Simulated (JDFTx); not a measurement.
# Energy of ZnSe along an even scaling of the cell

System: ZnSe (F-43m, 2 atoms in the cell).
Method: Kohn-Sham DFT of a periodic cell, r2SCAN, SG15-PBE-1.2, no spin polarisation (JDFTx 1.7.0 (patched build)).

The 5 runs differ only in the geometry, by an even scaling of the cell at fixed fractional positions. The structure derives from an entry of the Crystallography Open Database.

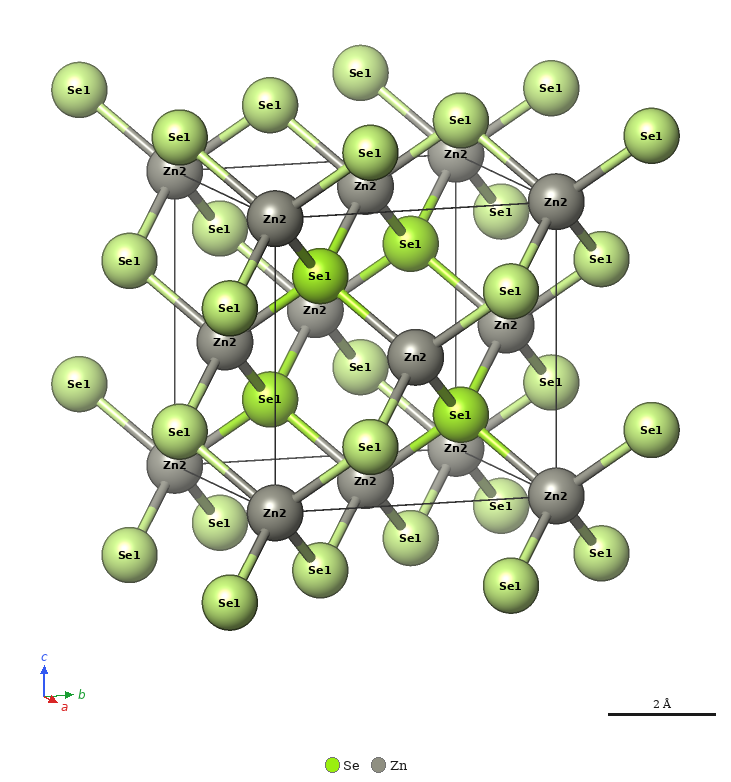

Figure 1. The structure of run 3 (ball-and-stick view of the cell 4 times as large as that of the calculation, set on its symmetry axes, seen slightly off an axis; neighbours outside the cell are drawn fainter; atoms are numbered from 1 in the order of the input).

**Input of run 3**
```
lattice Face-Centered Cubic 10.6383290021
coords-type Lattice
ion Se     0.7500000000     0.7500000000     0.7500000000 1
ion Zn     0.0000000000     0.0000000000     0.0000000000 1

ion-species pseudo/Se.upf
ion-species pseudo/Zn.upf
elec-cutoff 40 320
elec-ex-corr mgga-x-r2scan mgga-c-r2scan
kpoint-folding 6 6 6
elec-smearing Fermi 0.0018374661
elec-n-bands 19
electronic-SCF nIterations 100 energyDiffThreshold 1e-09
electronic-minimize nIterations 30 energyDiffThreshold 1e-7
forces-output-coords Cartesian

dump-name run.$VAR
dump End Ecomponents EigStats BandEigs Kpoints Forces Stress ElecDensity KEdensity
```

Command:
```bash
jdftx -c 1 -i ZnSe.in -o ZnSe.out
```

Lattice vectors (Å) and fractional positions of run 3:
```
   0.000000    2.814781    2.814781
   2.814781    0.000000    2.814781
   2.814781    2.814781    0.000000
Se  0.750000  0.750000  0.750000
Zn  0.000000  0.000000  0.000000
```

Run 2 has the same physical settings and fractional positions; its lattice vectors (Å) are:
```
   0.000000    2.795501    2.795501
   2.795501    0.000000    2.795501
   2.795501    2.795501    0.000000
```

**Results, with one run withheld**

```tsv
run	volume per atom (Å³)	free energy per atom, from the lowest run given (meV)	pressure (GPa)	gap on the mesh (eV)
1	21.391	25.10	5.36	2.05
2	21.846	?	?	?
3	22.301	4.00	2.04	1.87
4	22.757	0.00	0.64	1.79
5	24.122	9.26	−2.78	1.55
```

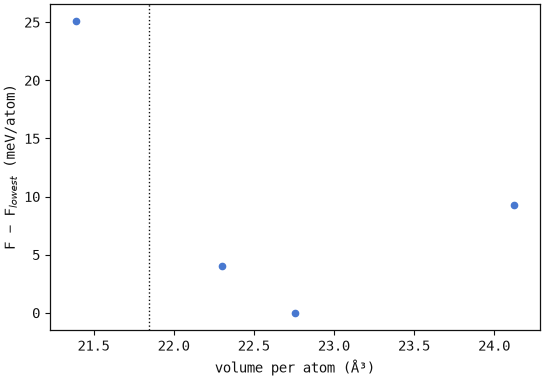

Figure 2. Free energy per atom of the runs given; the dotted line marks run 2.

Fit the runs given and predict run 2.

A quadratic polynomial in V^(−2/3) (the Birch–Murnaghan form), fitted to the 4 runs given, misses them by at most 0.02 meV per atom. With x = V^(−2/3) − 0.12507 Å⁻², it reads F = 0.86058 + 1981 x + 6.7507e+05 x² (meV per atom). At run 2 it gives 12.24 meV per atom, and the run itself gives 12.21. The slope of the fit gives a pressure −dF/dV of 3.68 GPa there, and the run prints 3.61 GPa. The two needn't agree exactly: the fit is approximate, and the printed stress carries an error of its own. The fit has its minimum at 23.012 Å³ per atom, where V d²F/dV² gives 63.8 GPa: the bulk modulus at this level, since symmetry fixes the shape and the positions. The gap on the mesh goes, without turning, from 2.05 eV in run 1 to 1.55 eV in run 5; run 2 has 1.96 eV. These are gaps of this functional on this mesh, which can miss the band edges; they aren't the measured gap.

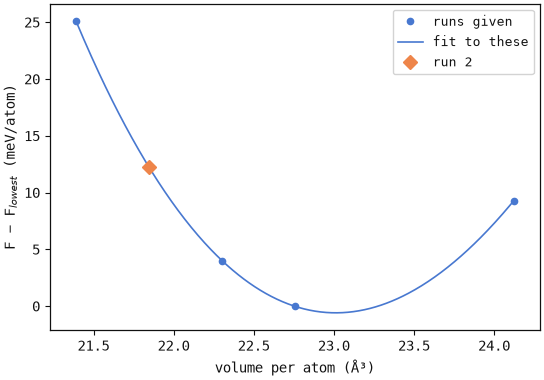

Figure 3. The fit and the withheld run.

**Some lines of the output (run 2)**
```
[...]
unit cell volume = 294.853
     Etot =     -209.7212659649855482
        F =     -209.7212659649893567
	HOMO-LUMO gap: +0.072008
	Optical gap  : +0.072008 at state 0 ( [ +0.000000 +0.000000 +0.000000 ] spin 0 )
```

Notes: Points of doubt noted for this run: metagga forces on grid.

Cost: 5 timed runs behind this (r2SCAN equation of state; inputs of 2 atoms) took 3.7 to 4.6 min of wall time each (median 3.8 min), on one thread of AMD EPYC 9R45 (Zen 5). The hosts were shared, so the times are rough.
